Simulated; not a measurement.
**Band-structure calculation, with input and output: Ga₂O₃ (part 1 of 2)**

Ga₂O₃ (C2/m, 10 atoms in the cell), computed with DFT PBE, spin-orbit coupling, plane waves, PAW.

The structure derives from an entry of the Crystallography Open Database.

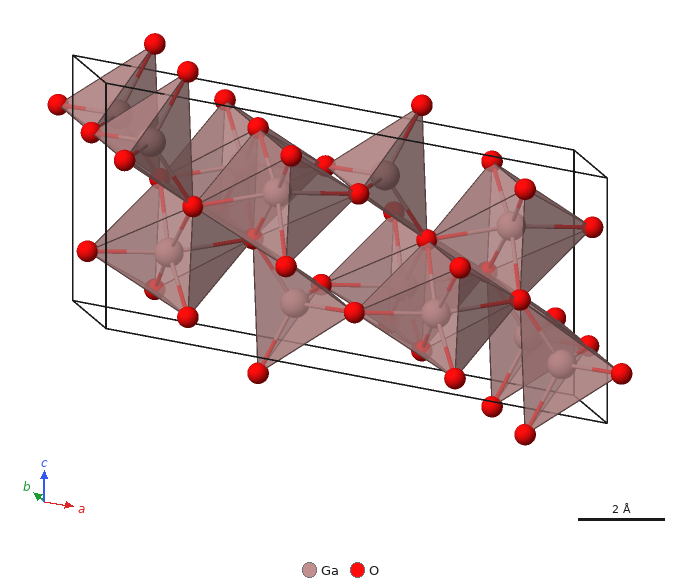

Figure 1. The structure (polyhedral view of the cell 2 times as large as that of the calculation, set on its symmetry axes, seen slightly off an axis; polyhedra are completed across the faces of the cell).

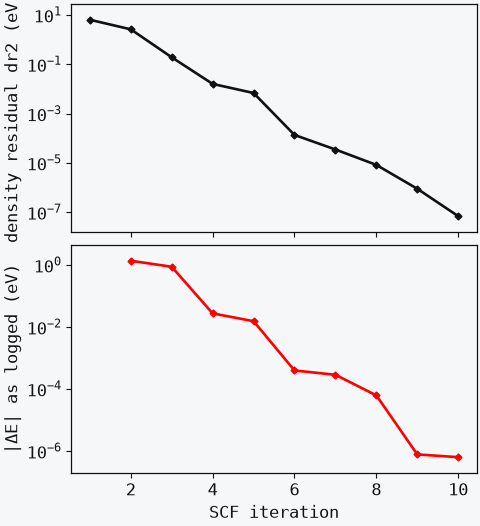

Figure 2. Convergence of the self-consistent field: density residual dr2 and size of the energy change against the SCF iteration. The residual falls at every step.

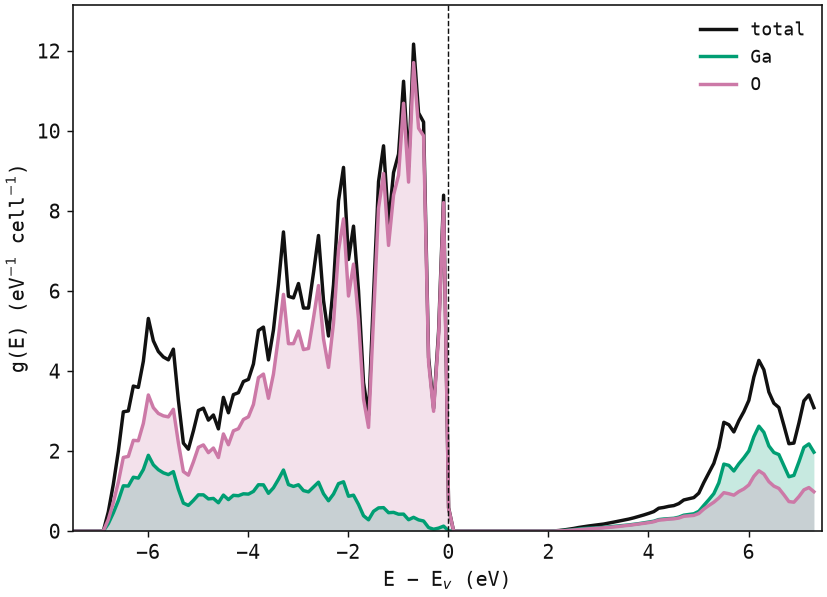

Figure 3. Density of states (projected on Löwdin-orthogonalised atomic shells), with energies from the valence-band top. There is a gap of 2.01 eV on the k-point mesh.

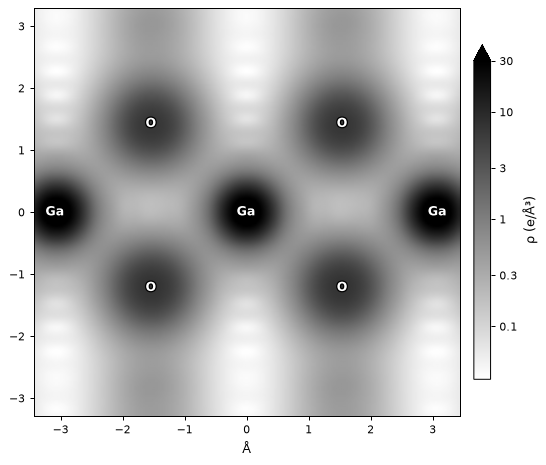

Figure 4. Valence electron density on the (100) plane of the conventional cell. The plane passes through Ga and O nuclei. Ga–O (1.97 Å): ρ at the midpoint is about 0.64 e/Å³. Ga–O (2.11 Å): ρ is about 0.47 e/Å³ halfway. Away from the nuclei the density in this plane falls to 0.03 e/Å³ at its lowest. The fields are those of the smooth PAW valence density.

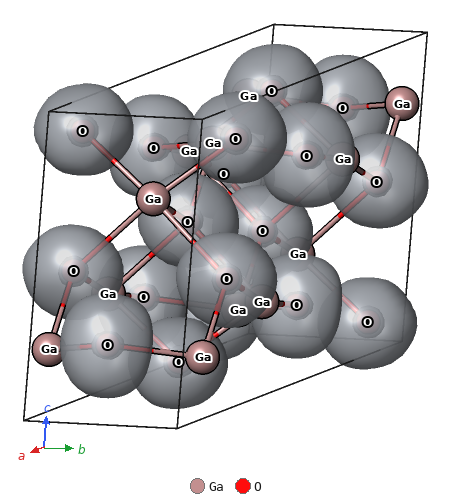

Figure 5. Isosurface of the ELF at 0.6 (grey), seen slightly off an axis. Core shells and regions of very low density are left out. Sticks mark near contacts. The outline is the cell set on symmetry axes. Profiles from the grid: Ga–O (1.86 Å): the ELF is about 0.40 at the midpoint. Ga–O (1.97 Å): the ELF is about 0.35 at the midpoint.

The input and output of the run follow.

Input
```yaml
crystal:
  lattice:
    - [6.2274305698, -1.5417565254, 0.0114918241]
    - [6.2274305698, 1.5417565254, 0.0114918241]
    - [-1.4027229106, 0.0, 5.7076943272]
  atoms:
    - { symbol: Ga, position: [0.0899134334, 0.0899134334, 0.7947233178] }
    - { symbol: Ga, position: [0.9100865666, 0.9100865666, 0.2052766822] }
    - { symbol: Ga, position: [0.6585007301, 0.6585007301, 0.3141978919] }
    - { symbol: Ga, position: [0.3414992699, 0.3414992699, 0.6858021081] }
    - { symbol: O, position: [0.1634883762, 0.1634883762, 0.1092060597] }
    - { symbol: O, position: [0.8365116238, 0.8365116238, 0.8907939403] }
    - { symbol: O, position: [0.1737013134, 0.1737013134, 0.5643594345] }
    - { symbol: O, position: [0.8262986866, 0.8262986866, 0.4356405655] }
    - { symbol: O, position: [0.4960195701, 0.4960195701, 0.2566813643] }
    - { symbol: O, position: [0.5039804299, 0.5039804299, 0.7433186357] }
basis:
  ecutwfc: 420
kpoints:
  mp_grid: { grid: [10, 10, 6] }
  band_path:
    path:
      - [[0.0, 0.0, 0.0], [-0.26623412, 0.26623412, 0.0]]
      - [[-0.73376588, -0.26623412, 0.0], [-0.5, -0.5, 0.0], [0.0, 0.0, 0.0], [-0.5, -0.5, 0.5], [-0.74191434, -0.25808566, 0.5]]
      - [[-0.25808566, 0.25808566, 0.5], [0.0, 0.0, 0.5], [0.0, 0.0, 0.0]]
      - [[-0.5, 0.0, 0.5], [0.0, 0.0, 0.0], [-0.5, 0.0, 0.0]]
    npoints: 10
hamiltonian:
  xc: pbe
scf:
  occupations: { method: gaussian, width: 0.02 }
output:
  forces: true
  stress: true
  eigenvalues: true
  populations: true
  dos: { projected: true, de: 0.02 }
  bader: false
  write_density: true
  write_potential: true
  elf: true
  volumetric_format: npy
magnetization:
  noncollinear: true
  spin_orbit: true
```

Run as:
```bash
dft run input.yaml --threads 2 --pin off --max-ram 5120MiB --backend cpu --events-out ev --progress --plain --runs-dir out
```

Log
```
basis.fft_grid_basis auto: the FFT boxes are laid along the combinations [[1, -1, 0], [0, 1, 0], [0, 0, 1]] of the cell's own vectors, 3.084, 6.415 and 5.878 Å long. The dense box has 24×45×40 points. Along the cell's own vectors, as sized, it would have 45×45×40, 1.88 times as many. Of the 4 symmetry operations that the crystal satisfies within crystal.symmetry.tolerance (time reversal apart; of a slab, those that keep its plane) the dense box along the cell's own vectors carries 4, and the one as laid loses 2 of those. basis.fft_grid_basis: typed keeps the cell's own vectors: state it where this run's energies or levels are differenced outside the engine with another run's, or held beside a run that keeps those vectors. Those combinations have planes normal to reciprocal vector 3, as the cell's own vectors have. Each planar average written beside output.write_density, output.write_potential has a row for each plane of the box: 40. The volumetric files lie along those combinations, not along the cell's own vectors: a cube or XSF file states them, and fields.json those of NumPy files.
Engine: dft, aarch64-unknown-linux-gnu
Pseudopotentials: kind: paw_fr
Pseudopotential: Ga, paw_fr, valence charge 13, recommended cutoff 420 eV (normal), Ga.paw#standard-fr
Pseudopotential: O, paw_fr, valence charge 6, recommended cutoff 420 eV (normal), O.paw#standard-fr
Functional definition: PBE
  parameter kappa = 0.804
  parameter beta = 0.06672455060314922
  exchange = pbe_x(kappa = kappa, mu = beta*pi^2/3)
  correlation = pbe_c(beta = beta)
non-collinear run that drives no moment, with spin-orbit: no starting moment large enough to seed its density (crystal.atoms[].spin), no starting occupations that ask for one, no magnetisation constraint and no magnetic field, so the semilocal B_xc is pinned to zero
Crystal: 10 atoms, lattice volume = 109.651 Å³
Basis set: ecut = 420 eV, 2141 PW (Γ), FFT grids on a1−a2, a2, a3, exchange–correlation on 48×90×80 points (8 copies of the dense FFT grid, shifted against one another)
Bands: 108, of which v1, the nominal top of the filled ones, is band 88 counted from 1 (87 counted from 0)
Symmetry: 4 space group operations + 4 with time reversal
Magnetic group: BNS 12.59 (UNI 66), of the structure as read, at distance tolerance 4.8e-5 Å
k-points: 172 of 600
Projection manifold: j_resolved (fully-relativistic pseudo-atomic orbitals)
Non-local potential: Ga, projectors of the file, l = 0: 2, l = 1: 4, l = 2: 6, l = 3: 2
Non-local potential: O, projectors of the file, l = 0: 2, l = 1: 4, l = 2: 2
PAW form: soft (Blöchl's): semilocal exchange-correlation on the pseudo side does not see the compensation charge
PAW one-centre angular grid: Ga, 590 points (default); XC on 64 Gauss nodes
PAW one-centre angular grid: O, 110 points (default); XC on 64 Gauss nodes
Initial density: superposition of atomic densities (chi_scale 0.1, normalization cell, long waves kept (reshape's long-wave potential 0.04 eV rms))
Initial wavefunctions: pseudopotential atomic-orbital guess
Functional: x = pbe(κ = 0.804, μ = 0.2195149727645171), c = pbe(β = 0.06672455060314922)
```

Cost: a run of the PBE single point with spin-orbit coupling behind this (10 atoms in its input) took 6.9 min of wall time on 2 threads of Arm Neoverse V2, with a peak memory of 2.7 GiB. The host was shared with other jobs. The program was a development build.
